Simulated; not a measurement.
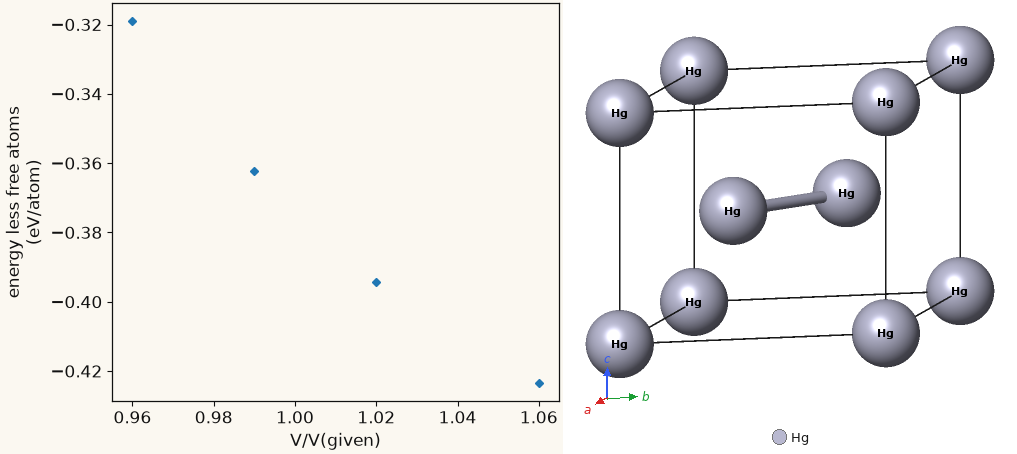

The figure shows the energy less free atoms against V/V(given) for Hg, space group P6/mmm (No. 191). The conventional cell is drawn beside the plot.

The given structure:
```cif
data_structure
_symmetry_space_group_name_H-M 'P 1'
_symmetry_Int_Tables_number 1
_cell_length_a 4.5400
_cell_length_b 4.5400
_cell_length_c 3.8700
_cell_angle_alpha 90.000
_cell_angle_beta 90.000
_cell_angle_gamma 120.000
_cell_volume 69.08
loop_
_atom_site_label
_atom_site_type_symbol
_atom_site_fract_x
_atom_site_fract_y
_atom_site_fract_z
_atom_site_occupancy
Hg1 Hg 0.33333 0.66667 0.50000 1
Hg2 Hg 0.00000 0.00000 0.00000 1
Hg3 Hg 0.66667 0.33333 0.50000 1
```

Computed with an electronic-structure code: periodic Kohn-Sham DFT of a crystal at fixed atoms, scaled to the stated factor times the given cell; pressure positive in compression, energy less spherical unpolarised free atoms. Level: PBEsol, no spin-orbit coupling.

method all-electron LAPW; relativity scalar; k mesh 8×8×9; occupations Fermi–Dirac; smearing width 0.05 eV; basis error target 0.5 (meV/atom); nucleus Gaussian.

V(given) is 23.03 Å³/atom.

From this curve and the settings, what does the calculation give for the pressure at the same points?

The pressure falls from 11.494 GPa at V/V(given) 0.96 to 4.090 GPa at 1.06.

```tsv
V/V(given)	pressure (GPa)
0.96	11.494
0.99	8.631
1.02	6.256
1.06	4.090
```

Limits of the calculation: no spin-orbit coupling on heavy atoms; the volumes run don't bracket the minimum of the energy, so any equilibrium value is extrapolated; the atomic fractions, and in a volume scan the shape, are frozen while scaling, which makes layered, chain and framework solids too stiff.

Timing: 4 timed runs behind this (inputs of 3 atoms) took 2.3 to 2.4 min of wall time each, on one thread of Arm Neoverse V1. Launch command: `dft run input.yaml --threads 1 --pin off --max-ram 4096MiB --backend cpu --events-out ev --progress --plain --runs-dir out`. The hosts were shared, and the program was a development build.
